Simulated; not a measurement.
# Geometry relaxation of Ge₂₄H₁₉C₂N (part 2 of 5)

Ge₂₄H₁₉C₂N (slab, 46 atoms in the cell); DFT PBE+D3(BJ), scalar-relativistic, plane waves, PAW, no spin polarisation; cutoff 420 eV, 3×3×1 k-mesh, Gaussian smearing of 0.1 eV. The structure derives from an entry of the Crystallography Open Database. The input holds or restrains some coordinates. Forces given for the steps count only the free coordinates. It belongs to a series of runs on one base structure; here: 1 Me2NH a cell, upright, over a hollow H-H site.

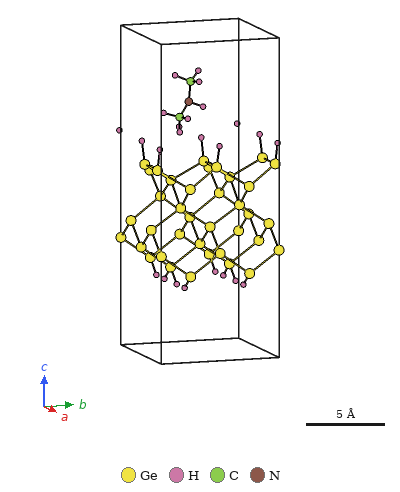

Fig. 1: The geometry at step 20 of the log (ball-and-stick view of the cell of the calculation, with the vacuum cut short, seen slightly off an axis).

**What the program printed, continued**
```
SCF iter   1: F=—  HF=-104270.288198 eV  |F-HF|=—  |Δ(HF+E_count)|=         —  Δρ=3.03e-3  dr2=8.38e-2  ethr=2.23e-5  p=0.006 e·Å  D=5.30e-4 V/Å  ΔV_dip=-0.02 eV  dr2_dipole=1.01e-6  V_vac-E_F(+/−)=4.25/4.27 eV  ⟨swp⟩=2.0  Hψ=3202  notcnv=0  defer=202
efield: sawtooth ramp at fractional position 0.9659 (handed on by an earlier solve), width 0.0400; the density the first Hamiltonian is built on has a dipole p = 0.006 e·Å; the dipole correction subtracts the counter field D = 5.30e-4 V/Å, which shifts the + side's vacuum level by -0.02 eV against the − side's; the planar-averaged density in the ramp window peaks in size at 5.1e-6 e/Å³
preconditioner: auto → Resta (q_TF=auto, 2.048 Å⁻¹)  ε∞=1.5  [insulator: Δε(μ)=0.911 eV  Ē_g=21.587 eV  σ=0.100 eV  W_gap=1.00  n_scr=304 (ndim 8)  ℏωp=15.7 eV  f_vac=0.634  D(μ)=0.00/eV (n_scr^D=0)  ε∞_Penn≈1.5  vacuum switching on, ρ_ref=3.4e-2 e/Å³]
SCF iter   2: F=—  HF=-104270.274629 eV  |F-HF|=—  |Δ(HF+E_count)|=   1.36e-2  Δρ=1.38e-3  dr2=1.46e-2  ethr=2.23e-5  p=0.012 e·Å  D=1.10e-3 V/Å  ΔV_dip=-0.03 eV  dr2_dipole=2.14e-4  V_vac-E_F(+/−)=4.22/4.25 eV  ⟨swp⟩=2.0  Hψ=1263  notcnv=0  defer=202
SCF iter   3: F=—  HF=-104270.278576 eV  |F-HF|=—  |Δ(HF+E_count)|=   3.95e-3  Δρ=3.57e-4  dr2=3.20e-2  ethr=3.97e-6  p=0.058 e·Å  D=5.13e-3 V/Å  ΔV_dip=-0.16 eV  dr2_dipole=1.14e-2  V_vac-E_F(+/−)=4.17/4.33 eV  ⟨swp⟩=2.0  Hψ=1268  notcnv=0  defer=202
SCF iter   4: F=—  HF=-104270.276208 eV  |F-HF|=—  |Δ(HF+E_count)|=   2.37e-3  Δρ=2.15e-4  dr2=1.25e-2  ethr=3.97e-6  p=-0.017 e·Å  D=-1.46e-3 V/Å  ΔV_dip=0.05 eV  dr2_dipole=3.88e-3  V_vac-E_F(+/−)=4.27/4.22 eV  ⟨swp⟩=2.0  Hψ=1230  notcnv=0  defer=202
SCF iter   5: F=—  HF=-104270.274921 eV  |F-HF|=—  |Δ(HF+E_count)|=   1.29e-3  Δρ=8.09e-5  dr2=1.16e-3  ethr=3.41e-6  p=-0.001 e·Å  D=-1.31e-4 V/Å  ΔV_dip=0.00 eV  dr2_dipole=3.88e-4  V_vac-E_F(+/−)=4.26/4.25 eV  ⟨swp⟩=1.0  Hψ=1325  notcnv=0  defer=202
SCF iter   6: F=—  HF=-104270.274796 eV  |F-HF|=—  |Δ(HF+E_count)|=   1.24e-4  Δρ=2.25e-5  dr2=4.57e-5  ethr=3.16e-7  p=0.006 e·Å  D=4.84e-4 V/Å  ΔV_dip=-0.02 eV  dr2_dipole=1.05e-5  V_vac-E_F(+/−)=4.25/4.26 eV  ⟨swp⟩=2.0  Hψ=1103  notcnv=0  defer=202
SCF iter   7: F=-104270.274791 eV  HF=-104270.274793 eV  |F-HF|=2.20e-6  |Δ(HF+E_count)|=   3.35e-6  Δρ=8.68e-6  dr2=3.61e-6  ethr=1.24e-8  p=0.007 e·Å  D=5.92e-4 V/Å  ΔV_dip=-0.02 eV  dr2_dipole=1.92e-8  V_vac-E_F(+/−)=4.25/4.26 eV  ⟨swp⟩=18.8  Hψ=11589  notcnv=0
SCF 2 converged in 7 iterations: F = -104270.274791 eV  dr2 = 3.61e-6
[... from here on the iterations of each SCF are left out, up to the last one ...]
relax step   2: F+E_penalty+E_count = -104270.27479064 eV  Δ(F+E_penalty+E_count) = -5.554e-2 eV  max|allowed force component| = 3.905e-1 eV/Å  Δτ_max = 0.0787 Å  (7 SCF iters, dr2 threshold 5.67e-5 eV, accepted)
[... from here on the SCF iterations and repeated set-up lines of each step are left out, up to the last step ...]
SCF 3 converged in 7 iterations: F = -104270.283590 eV  dr2 = 1.90e-6
relax step   3: F+E_penalty+E_count = -104270.28359032 eV  Δ(F+E_penalty+E_count) = -8.800e-3 eV  max|allowed force component| = 1.743e-1 eV/Å  Δτ_max = 0.0726 Å  (7 SCF iters, dr2 threshold 9.53e-6 eV, accepted)
SCF 4 converged in 8 iterations: F = -104270.287381 eV  dr2 = 2.80e-7
relax step   4: F+E_penalty+E_count = -104270.28738137 eV  Δ(F+E_penalty+E_count) = -3.791e-3 eV  max|allowed force component| = 7.985e-2 eV/Å  Δτ_max = 0.0871 Å  (8 SCF iters, dr2 threshold 5.11e-6 eV, accepted)
SCF 5 converged in 9 iterations: F = -104270.290414 eV  dr2 = 7.38e-8
relax step   5: F+E_penalty+E_count = -104270.29041413 eV  Δ(F+E_penalty+E_count) = -3.033e-3 eV  max|allowed force component| = 6.206e-2 eV/Å  Δτ_max = 0.1410 Å  (9 SCF iters, accepted)
SCF 6 converged in 9 iterations: F = -104270.292300 eV  dr2 = 6.63e-8
relax step   6: F+E_penalty+E_count = -104270.29229996 eV  Δ(F+E_penalty+E_count) = -1.886e-3 eV  max|allowed force component| = 7.322e-2 eV/Å  Δτ_max = 0.1143 Å  (9 SCF iters, accepted)
SCF 7 converged in 9 iterations: F = -104270.294519 eV  dr2 = 1.98e-7
relax step   7: F+E_penalty+E_count = -104270.29451886 eV  Δ(F+E_penalty+E_count) = -2.219e-3 eV  max|allowed force component| = 9.882e-2 eV/Å  Δτ_max = 0.1823 Å  (9 SCF iters, dr2 threshold 3.24e-6 eV, accepted)
SCF 8 converged in 7 iterations: F = -104270.295943 eV  dr2 = 8.02e-6
relax step   8: F+E_penalty+E_count = -104270.29594297 eV  Δ(F+E_penalty+E_count) = -1.424e-3 eV  max|allowed force component| = 7.411e-2 eV/Å  Δτ_max = 0.0494 Å  (7 SCF iters, dr2 threshold 9.77e-6 eV, accepted)
SCF 9 converged in 8 iterations: F = -104270.297650 eV  dr2 = 3.43e-7
relax step   9: F+E_penalty+E_count = -104270.29764973 eV  Δ(F+E_penalty+E_count) = -1.707e-3 eV  max|allowed force component| = 1.100e-1 eV/Å  Δτ_max = 0.1116 Å  (8 SCF iters, dr2 threshold 3.09e-6 eV, accepted)
SCF 10 converged in 9 iterations: F = -104270.298808 eV  dr2 = 2.68e-8
relax step  10: F+E_penalty+E_count = -104270.29880751 eV  Δ(F+E_penalty+E_count) = -1.158e-3 eV  max|allowed force component| = 1.578e-1 eV/Å  Δτ_max = 0.1074 Å  (9 SCF iters, dr2 threshold 6.80e-6 eV, accepted)
SCF 11 converged in 7 iterations: F = -104270.300303 eV  dr2 = 1.04e-6
relax step  11: F+E_penalty+E_count = -104270.30030307 eV  Δ(F+E_penalty+E_count) = -1.496e-3 eV  max|allowed force component| = 1.507e-1 eV/Å  Δτ_max = 0.0744 Å  (7 SCF iters, dr2 threshold 2.49e-5 eV, accepted)
SCF 12 converged in 7 iterations: F = -104270.302301 eV  dr2 = 5.15e-6
relax step  12: F+E_penalty+E_count = -104270.30230087 eV  Δ(F+E_penalty+E_count) = -1.998e-3 eV  max|allowed force component| = 1.444e-1 eV/Å  Δτ_max = 0.1163 Å  (7 SCF iters, dr2 threshold 2.07e-5 eV, accepted)
SCF 13 converged in 6 iterations: F = -104270.304186 eV  dr2 = 4.41e-6
relax step  13: F+E_penalty+E_count = -104270.30418560 eV  Δ(F+E_penalty+E_count) = -1.885e-3 eV  max|allowed force component| = 1.490e-1 eV/Å  Δτ_max = 0.0841 Å  (6 SCF iters, dr2 threshold 1.90e-5 eV, accepted)
SCF 14 converged in 6 iterations: F = -104270.306317 eV  dr2 = 1.93e-5
relax step  14: F+E_penalty+E_count = -104270.30631676 eV  Δ(F+E_penalty+E_count) = -2.131e-3 eV  max|allowed force component| = 1.431e-1 eV/Å  Δτ_max = 0.0943 Å  (6 SCF iters, dr2 threshold 2.04e-5 eV, accepted)
SCF 15 converged in 7 iterations: F = -104270.308746 eV  dr2 = 6.08e-6
relax step  15: F+E_penalty+E_count = -104270.30874573 eV  Δ(F+E_penalty+E_count) = -2.429e-3 eV  max|allowed force component| = 1.470e-1 eV/Å  Δτ_max = 0.1389 Å  (7 SCF iters, dr2 threshold 1.89e-5 eV, accepted)
SCF 16 converged in 7 iterations: F = -104270.311105 eV  dr2 = 3.35e-6
relax step  16: F+E_penalty+E_count = -104270.31110496 eV  Δ(F+E_penalty+E_count) = -2.359e-3 eV  max|allowed force component| = 1.426e-1 eV/Å  Δτ_max = 0.1177 Å  (7 SCF iters, dr2 threshold 1.99e-5 eV, accepted)
SCF 17 converged in 7 iterations: F = -104270.313381 eV  dr2 = 4.87e-6
relax step  17: F+E_penalty+E_count = -104270.31338136 eV  Δ(F+E_penalty+E_count) = -2.276e-3 eV  max|allowed force component| = 1.622e-1 eV/Å  Δτ_max = 0.1207 Å  (7 SCF iters, dr2 threshold 1.91e-5 eV, accepted)
SCF 18 converged in 8 iterations: F = -104270.316134 eV  dr2 = 4.88e-7
relax step  18: F+E_penalty+E_count = -104270.31613368 eV  Δ(F+E_penalty+E_count) = -2.752e-3 eV  max|allowed force component| = 1.684e-1 eV/Å  Δτ_max = 0.1468 Å  (8 SCF iters, dr2 threshold 2.48e-5 eV, accepted)
SCF 19 converged in 8 iterations: F = -104270.318324 eV  dr2 = 1.17e-6
relax step  19: F+E_penalty+E_count = -104270.31832363 eV  Δ(F+E_penalty+E_count) = -2.190e-3 eV  max|allowed force component| = 1.996e-1 eV/Å  Δτ_max = 0.1947 Å  (8 SCF iters, dr2 threshold 2.84e-5 eV, accepted)
SCF 20 converged in 6 iterations: F = -104270.320449 eV  dr2 = 1.71e-6
relax step  20: F+E_penalty+E_count = -104270.32044897 eV  Δ(F+E_penalty+E_count) = -2.125e-3 eV  max|allowed force component| = 1.786e-1 eV/Å  Δτ_max = 0.0573 Å  (6 SCF iters, dr2 threshold 3.98e-5 eV, accepted)
SCF 21 converged in 7 iterations: F = -104270.323640 eV  dr2 = 3.54e-6
relax step  21: F+E_penalty+E_count = -104270.32364045 eV  Δ(F+E_penalty+E_count) = -3.191e-3 eV  max|allowed force component| = 1.182e-1 eV/Å  Δτ_max = 0.1214 Å  (7 SCF iters, dr2 threshold 2.56e-5 eV, accepted)
SCF 22 converged in 8 iterations: F = -104270.326940 eV  dr2 = 2.20e-6
relax step  22: F+E_penalty+E_count = -104270.32693975 eV  Δ(F+E_penalty+E_count) = -3.299e-3 eV  max|allowed force component| = 7.465e-2 eV/Å  Δτ_max = 0.1956 Å  (8 SCF iters, dr2 threshold 6.11e-6 eV, accepted)
SCF 23 converged in 9 iterations: F = -104270.328573 eV  dr2 = 1.37e-7
relax step  23: F+E_penalty+E_count = -104270.32857262 eV  Δ(F+E_penalty+E_count) = -1.633e-3 eV  max|allowed force component| = 1.630e-1 eV/Å  Δτ_max = 0.1951 Å  (9 SCF iters, dr2 threshold 2.22e-6 eV, accepted)
SCF 24 converged in 7 iterations: F = -104270.329366 eV  dr2 = 2.54e-6
relax step  24: F+E_penalty+E_count = -104270.32936596 eV  Δ(F+E_penalty+E_count) = -7.933e-4 eV  max|allowed force component| = 2.482e-1 eV/Å  Δτ_max = 0.0424 Å  (7 SCF iters, dr2 threshold 1.06e-5 eV, accepted)
SCF 25 converged in 6 iterations: F = -104270.332009 eV  dr2 = 7.36e-6
relax step  25: F+E_penalty+E_count = -104270.33200888 eV  Δ(F+E_penalty+E_count) = -2.643e-3 eV  max|allowed force component| = 7.361e-2 eV/Å  Δτ_max = 0.0691 Å  (6 SCF iters, dr2 threshold 6.16e-5 eV, accepted)
SCF 26 converged in 9 iterations: F = -104270.333804 eV  dr2 = 4.14e-8
relax step  26: F+E_penalty+E_count = -104270.33380447 eV  Δ(F+E_penalty+E_count) = -1.796e-3 eV  max|allowed force component| = 5.885e-2 eV/Å  Δτ_max = 0.1175 Å  (9 SCF iters, accepted)
SCF 27 converged in 12 iterations: F = -104270.333431 eV  dr2 = 1.26e-10
relax step  27: F+E_penalty+E_count = -104270.33343132 eV  Δ(F+E_penalty+E_count) = +3.732e-4 eV  max|allowed force component| = 1.705e-1 eV/Å  Δτ_max = 0.1952 Å  (12 SCF iters, rejected (line search))
SCF 28 converged in 9 iterations: F = -104270.335707 eV  dr2 = 4.80e-8
relax step  28: F+E_penalty+E_count = -104270.33570656 eV  Δ(F+E_penalty+E_count) = -1.902e-3 eV  max|allowed force component| = 5.178e-2 eV/Å  Δτ_max = 0.0951 Å  (9 SCF iters, accepted)
SCF 29 converged in 8 iterations: F = -104270.337376 eV  dr2 = 2.43e-7
relax step  29: F+E_penalty+E_count = -104270.33737577 eV  Δ(F+E_penalty+E_count) = -1.669e-3 eV  max|allowed force component| = 3.549e-2 eV/Å  Δτ_max = 0.0975 Å  (8 SCF iters, dr2 threshold 1.71e-6 eV, accepted)
SCF 30 converged in 2 iterations: F = -104270.337376 eV  dr2 = 7.18e-8
relax step  30: F+E_penalty+E_count = -104270.33737581 eV  Δ(F+E_penalty+E_count) = -4.184e-8 eV  max|allowed force component| = 3.565e-2 eV/Å  Δτ_max = 0.0000 Å  (2 SCF iters, accepted)
SCF 31 converged in 11 iterations: F = -104270.339481 eV  dr2 = 3.80e-10
relax step  31: F+E_penalty+E_count = -104270.33948145 eV  Δ(F+E_penalty+E_count) = -2.106e-3 eV  max|allowed force component| = 7.971e-2 eV/Å  Δτ_max = 0.1464 Å  (11 SCF iters, accepted)
SCF 32 converged in 9 iterations: F = -104270.339654 eV  dr2 = 9.36e-8
relax step  32: F+E_penalty+E_count = -104270.33965407 eV  Δ(F+E_penalty+E_count) = -1.726e-4 eV  max|allowed force component| = 1.693e-1 eV/Å  Δτ_max = 0.1540 Å  (9 SCF iters, dr2 threshold 6.35e-6 eV, accepted)
SCF 33 converged in 6 iterations: F = -104270.341759 eV  dr2 = 9.31e-6
relax step  33: F+E_penalty+E_count = -104270.34175906 eV  Δ(F+E_penalty+E_count) = -2.105e-3 eV  max|allowed force component| = 8.400e-2 eV/Å  Δτ_max = 0.0186 Å  (6 SCF iters, dr2 threshold 2.87e-5 eV, accepted)
SCF 34 converged in 9 iterations: F = -104270.342638 eV  dr2 = 3.08e-9
relax step  34: F+E_penalty+E_count = -104270.34263843 eV  Δ(F+E_penalty+E_count) = -8.794e-4 eV  max|allowed force component| = 1.162e-2 eV/Å  Δτ_max = 0.0455 Å  (9 SCF iters, dr2 threshold 1.74e-6 eV, accepted)
SCF 35 converged in 2 iterations: F = -104270.342638 eV  dr2 = 7.87e-9
relax step  35: F+E_penalty+E_count = -104270.34263842 eV  Δ(F+E_penalty+E_count) = +3.580e-9 eV  max|allowed force component| = 1.161e-2 eV/Å  Δτ_max = 0.0000 Å  (2 SCF iters, accepted)
SCF 36 converged in 9 iterations: F = -104270.343749 eV  dr2 = 1.75e-8
relax step  36: F+E_penalty+E_count = -104270.34374863 eV  Δ(F+E_penalty+E_count) = -1.110e-3 eV  max|allowed force component| = 2.051e-2 eV/Å  Δτ_max = 0.0862 Å  (9 SCF iters, accepted)
SCF 37 converged in 12 iterations: F = -104270.343565 eV  dr2 = 8.00e-11
relax step  37: F+E_penalty+E_count = -104270.34356522 eV  Δ(F+E_penalty+E_count) = +1.834e-4 eV  max|allowed force component| = 1.265e-1 eV/Å  Δτ_max = 0.1946 Å  (12 SCF iters, rejected (line search))
SCF iter   1: F=—  HF=-104270.361211 eV  |F-HF|=—  |Δ(HF+E_count)|=         —  Δρ=3.23e-3  dr2=9.13e-2  ethr=2.47e-4  p=0.039 e·Å  D=3.41e-3 V/Å  ΔV_dip=-0.11 eV  dr2_dipole=3.01e-5  V_vac-E_F(+/−)=4.16/4.27 eV  ⟨swp⟩=3.0  Hψ=1968  notcnv=0  defer=175
efield: sawtooth ramp at fractional position 0.9659 (handed on by an earlier solve), width 0.0400; the density the first Hamiltonian is built on has a dipole p = 0.039 e·Å; the dipole correction subtracts the counter field D = 3.41e-3 V/Å, which shifts the + side's vacuum level by -0.11 eV against the − side's; the planar-averaged density in the ramp window peaks in size at 5.8e-6 e/Å³
SCF iter   2: F=—  HF=-104270.344757 eV  |F-HF|=—  |Δ(HF+E_count)|=   1.65e-2  Δρ=1.48e-3  dr2=1.53e-2  ethr=2.48e-5  p=0.028 e·Å  D=2.45e-3 V/Å  ΔV_dip=-0.08 eV  dr2_dipole=5.56e-5  V_vac-E_F(+/−)=4.19/4.26 eV  ⟨swp⟩=2.8  Hψ=1644  notcnv=0  defer=175
SCF iter   3: F=—  HF=-104270.344937 eV  |F-HF|=—  |Δ(HF+E_count)|=   1.80e-4  Δρ=3.00e-4  dr2=4.89e-3  ethr=4.15e-6  p=0.058 e·Å  D=5.11e-3 V/Å  ΔV_dip=-0.16 eV  dr2_dipole=1.45e-3  V_vac-E_F(+/−)=4.13/4.29 eV  ⟨swp⟩=3.0  Hψ=1432  notcnv=0  defer=175
SCF iter   4: F=—  HF=-104270.345902 eV  |F-HF|=—  |Δ(HF+E_count)|=   9.65e-4  Δρ=1.96e-4  dr2=1.37e-2  ethr=1.33e-6  p=0.011 e·Å  D=9.53e-4 V/Å  ΔV_dip=-0.03 eV  dr2_dipole=4.58e-3  V_vac-E_F(+/−)=4.19/4.22 eV  ⟨swp⟩=3.0  Hψ=1273  notcnv=0  defer=175  recentre
SCF iter   5: F=—  HF=-104270.344358 eV  |F-HF|=—  |Δ(HF+E_count)|=   1.54e-3  Δρ=8.21e-5  dr2=3.69e-4  ethr=1.33e-6  p=0.045 e·Å  D=3.93e-3 V/Å  ΔV_dip=-0.12 eV  dr2_dipole=1.17e-4  V_vac-E_F(+/−)=4.15/4.28 eV  ⟨swp⟩=2.0  Hψ=1293  notcnv=0  defer=175
SCF iter   6: F=—  HF=-104270.344332 eV  |F-HF|=—  |Δ(HF+E_count)|=   2.60e-5  Δρ=1.96e-5  dr2=1.04e-5  ethr=1.00e-7  p=0.040 e·Å  D=3.52e-3 V/Å  ΔV_dip=-0.11 eV  dr2_dipole=9.21e-7  V_vac-E_F(+/−)=4.16/4.27 eV  ⟨swp⟩=2.0  Hψ=1148  notcnv=0  defer=175
SCF iter   7: F=—  HF=-104270.344812 eV  |F-HF|=—  |Δ(HF+E_count)|=   4.80e-4  Δρ=8.64e-6  dr2=5.51e-6  ethr=2.82e-9  p=0.039 e·Å  D=3.46e-3 V/Å  ΔV_dip=-0.11 eV  dr2_dipole=1.37e-8  V_vac-E_F(+/−)=4.16/4.27 eV  ⟨swp⟩=2.2  Hψ=1295  notcnv=0  defer=175
SCF iter   8: F=—  HF=-104270.344812 eV  |F-HF|=—  |Δ(HF+E_count)|=   4.85e-7  Δρ=3.52e-6  dr2=1.77e-7  ethr=1.50e-9  p=0.039 e·Å  D=3.45e-3 V/Å  ΔV_dip=-0.11 eV  dr2_dipole=2.48e-10  V_vac-E_F(+/−)=4.16/4.27 eV  ⟨swp⟩=2.0  Hψ=1151  notcnv=0  defer=175
SCF iter   9: F=-104270.344812 eV  HF=-104270.344812 eV  |F-HF|=1.19e-8  |Δ(HF+E_count)|=   9.49e-8  Δρ=1.04e-6  dr2=3.81e-8  ethr=2.72e-11  p=0.039 e·Å  D=3.45e-3 V/Å  ΔV_dip=-0.11 eV  dr2_dipole=5.62e-11  V_vac-E_F(+/−)=4.16/4.27 eV  ⟨swp⟩=17.8  Hψ=8358  notcnv=0
SCF 38 converged in 9 iterations: F = -104270.344812 eV  dr2 = 3.81e-8
relax step  38: F+E_penalty+E_count = -104270.34481188 eV  Δ(F+E_penalty+E_count) = -1.063e-3 eV  max|allowed force component| = 3.192e-2 eV/Å  Δτ_max = 0.0952 Å  (9 SCF iters, accepted)
WARN: The output density's exchange-correlation potential varies sharply where the density is thin. Do not read a vacuum level from v_tot or v_xc, or from such a field of the output density. On a cell that repeats whose density bears no net charge and no dipole along the vacuum's axis use v_es (v_loc + v_h of the components); under efield.dipole_correction with no amplitude use v_es + v_field, which holds any external_charges[].barrier, or the levels of the report's work_function block, which leave it out; under a non-zero efield.amplitude the vacuum is tilted and has no level; on a cell that repeats and bears such a dipole with no correction it is tilted too, and efield.dipole_correction with no amplitude gives each side of its ramp a level where efield: is served; in a cell that repeats whose density bears a net charge (total_charge, or a fill off its count) it is curved and has none; of a slab under crystal.periodic whose density bears no net charge use v_es, which has a level on each side, short of where the two are joined; of another it falls or rises all the way out and has none; of a slab beside external_charges read slab_vacuum_level instead, which it has where they leave it neutral. The grid or the basis barely resolves most such structure, and the values can differ between equally converged runs; as a rule a tighter scf.convergence.dr2_threshold does not remove it. Where the density itself ripples (under the LDA too) a higher basis.ecutwfc lessens it. The files hold the spikes' plane waves up to the density's cutoff. Files: v_tot_of_output_density and the like, and their columns of v_z.tsv (output.write_potential); v_xc_of_output_density and the like, and their columns of v_comp_z.tsv (output.write_potential_components). Measured: with its Gaussian average of σ = 0.25 Å subtracted twice, the exchange-correlation potential is over 0.1 eV at 5175 of the grid points where the equally averaged density (valence and model cores) is under 1e-3 e/Å³, and 1.55 eV at the most among them, at an averaged density of 2.2e-4 e/Å³. The input density's (outcome.potential() and, of a run that writes arrays, v_tot and v_xc) is over 0.1 eV, so measured, at 5169 points of its own thin density, 1.55 eV at the most. See output.write_potential in the manual, Limitations
SCF converged after 9 iterations
Free energy (F): -104270.344812 eV
Harris-Foulkes:  -104270.344812 eV  (|F-HF|=1.19e-8)
Internal energy: -104270.344812 eV  (E = F + TS)
E sigma→0 (E₀):  -104270.344812 eV
Fermi energy:    -0.574529 eV
Dipole field:    D = 0.003444 V/Å  (p = 0.039166 e·Å, saw-weighted, corrected)
Work function:   Φ+ = 4.1585 eV   Φ− = 4.2676 eV
Levels:          The Fermi level and band energies are counted from a zero that moves with the ramp; work functions are not
--- Per-component energies (eV) ---
  E_band       = -6830.742538
  E_kinetic    = 3240.114323
  E_local      = -527614.747212  (includes V_loc(G=0)·N_el)
  E_nonlocal   = 10182.004745
  E_hartree    = 258443.390757
  E_xc         = -2133.030900
  E_vxc        = -1955.933200  (∫ρ·V_xc dr)
  E_paw        = -48822.191594  (= ΣΔE_a)
  E_vpaw       = -7572.227577  (= ΣTr[D̂ρ^β])
  E_aug_tail   = -0.017546  (compensation charges beyond the density's cutoff)
  E_efield     = 0.000067  (sawtooth field / dipole correction)
  E_vefield    = 3.299329  (∫n·V_field dr)
  E_ewald      = 202440.223352
  E_disp       = -6.090804  (pairwise vdW)
  E_smearing   = -0.000000  (= −TS)
  E_closure    = -0.000000  (closes the sum)
  Σ components = -104270.344812   (vs F -104270.344812, Δ=0.00e0)
```

Cost: the PBE+D3(BJ) relaxation behind this (46 atoms in its input) took 50 min of wall time on 8 threads of Intel Xeon at 2.5 GHz (Skylake/Cascade Lake), with a peak memory of 9 GiB. Command: `dft run input.yaml --threads 8 --pin off --max-ram 20480MiB --backend cpu --events-out ev --progress --plain --runs-dir out`. The host was shared with other jobs. The program was a development build.
